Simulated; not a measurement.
Consider LaCN2F (cell with a defect).

The calculation's input:

```
crystal:
  lattice:
    - [-5.8011779079, 4.4340750569, 0.0]
    - [5.8011779079, 4.4340750569, 0.0]
    - [0.0, 0.0, -7.8932113451]
  atoms:
    - { symbol: C, position: [0.5, 0.5, 0.5] }
    - { symbol: C, position: [0.827673745, 0.1736510929, 0.4991019141] }
    - { symbol: C, position: [0.1632857956, 0.8301745134, 0.4991093639] }
    - { symbol: C, position: [0.5, 0.5, 0.0] }
    - { symbol: C, position: [0.8386227663, 0.1760056527, -0.0043706436] }
    - { symbol: C, position: [0.1709666397, 0.8334856481, 0.0092032321] }
    - { symbol: F, position: [0.2447926115, 0.5781259448, 0.25] }
    - { symbol: F, position: [0.5781259448, 0.2447926115, 0.25] }
    - { symbol: F, position: [0.0885407218, 0.0885407218, 0.75] }
    - { symbol: F, position: [0.4218740552, 0.7552073885, 0.75] }
    - { symbol: F, position: [0.7552073885, 0.4218740552, 0.75] }
    - { symbol: La, position: [0.776169138, 0.776169138, 0.75] }
    - { symbol: La, position: [0.1095024714, 0.4428358047, 0.75] }
    - { symbol: La, position: [0.4428358047, 0.1095024714, 0.75] }
    - { symbol: La, position: [0.2229951285, 0.2224202552, 0.2533191782] }
    - { symbol: La, position: [0.5443092841, 0.8894062027, 0.2470167391] }
    - { symbol: La, position: [0.8883950443, 0.5621929148, 0.2502386739] }
    - { symbol: "N", position: [0.3694930821, 0.3694930821, 0.9471409422] }
    - { symbol: "N", position: [0.7028264154, 0.0361597488, 0.9471409422] }
    - { symbol: "N", position: [0.0361597488, 0.7028264154, 0.9471409422] }
    - { symbol: "N", position: [0.6273084802, 0.6368475917, 0.4476707104] }
    - { symbol: "N", position: [0.9638402512, 0.2971735846, 0.4471409422] }
    - { symbol: "N", position: [0.2971735846, 0.9638402512, 0.4471409422] }
    - { symbol: "N", position: [0.3694930821, 0.3694930821, 0.5528590578] }
    - { symbol: "N", position: [0.7028264154, 0.0361597488, 0.5528590578] }
    - { symbol: "N", position: [0.0361597488, 0.7028264154, 0.5528590578] }
    - { symbol: "N", position: [0.6294845425, 0.6365472237, 0.0508463273] }
    - { symbol: "N", position: [0.9638402512, 0.2971735846, 0.0528590578] }
    - { symbol: "N", position: [0.2971735846, 0.9638402512, 0.0528590578] }
    - { symbol: F, position: [0.2863881137, 0.6122272262, 0.9742363203] }
  host:
    lattice:
      - [1.9337259693, -4.4340750569, 0.0]
      - [1.9337259693, 4.4340750569, 0.0]
      - [0.0, 0.0, 7.8932113451]
    atoms:
      - { symbol: C, position: [0.5, 0.5, 0.5] }
      - { symbol: C, position: [0.5, 0.5, 0.0] }
      - { symbol: F, position: [0.0885407218, 0.9114592782, 0.75] }
      - { symbol: F, position: [0.9114592782, 0.0885407218, 0.25] }
      - { symbol: La, position: [0.223830862, 0.776169138, 0.25] }
      - { symbol: La, position: [0.776169138, 0.223830862, 0.75] }
      - { symbol: "N", position: [0.6305069179, 0.3694930821, 0.0528590578] }
      - { symbol: "N", position: [0.3694930821, 0.6305069179, 0.5528590578] }
      - { symbol: "N", position: [0.6305069179, 0.3694930821, 0.4471409422] }
      - { symbol: "N", position: [0.3694930821, 0.6305069179, 0.9471409422] }
basis:
  ecutwfc: 420
  xc_grid: 2
kpoints:
  mp_grid: { grid: [2, 2, 2], shift: [0.5, 0.5, 0.5] }
hamiltonian:
  xc: pbe
scf:
  occupations: { method: gaussian, width: 0.02 }
output:
  forces: true
  stress: false
  eigenvalues: true
  charged_corrections: { defect_position: [0.91145928, 0.91145928, 0.25] }
  write_density: true
  write_potential: true
  elf: true
  volumetric_format: npy
relax:
  adjacent_minimum: "off"
  f_tol: 0.03
  max_steps: 40
```

Command:

```sh
dft run input.yaml --threads 8 --pin off --max-ram 14336MiB --backend cpu --events-out ev --progress --plain --runs-dir out
```

The fields are those of the relaxed geometry.

Method: DFT PBE, scalar-relativistic, plane waves, PAW.

**What can the converged valence pseudo-density and electron localisation function tell about the bonding?**

C–N (1.23 Å): the density is about 3 e/Å³ at the midpoint; the ELF peaks at about 0.85 between the atoms (inside overlapping PAW spheres, so only a guide): a short, multiple covalent bond.

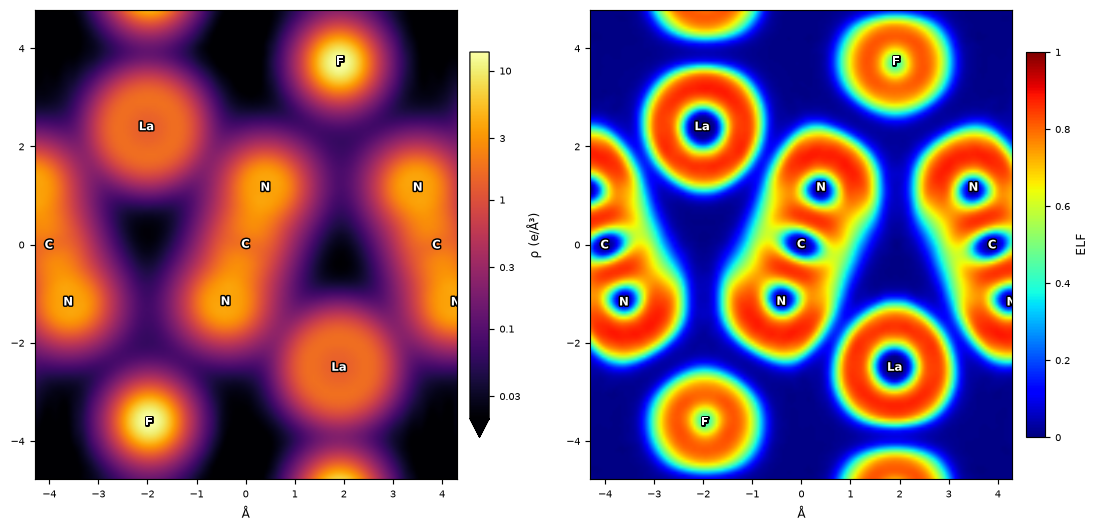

Computed valence pseudo-density and electron localisation function on the (11̄0) plane of the calculation cell, in this order. 

Time and hardware: the PBE relaxation behind this (30 atoms in its input) took 2.6 min of wall time on 8 threads of Arm Neoverse V1, with a peak memory of 1.3 GiB. The machine was shared, so the time is rough. The program was a development build.
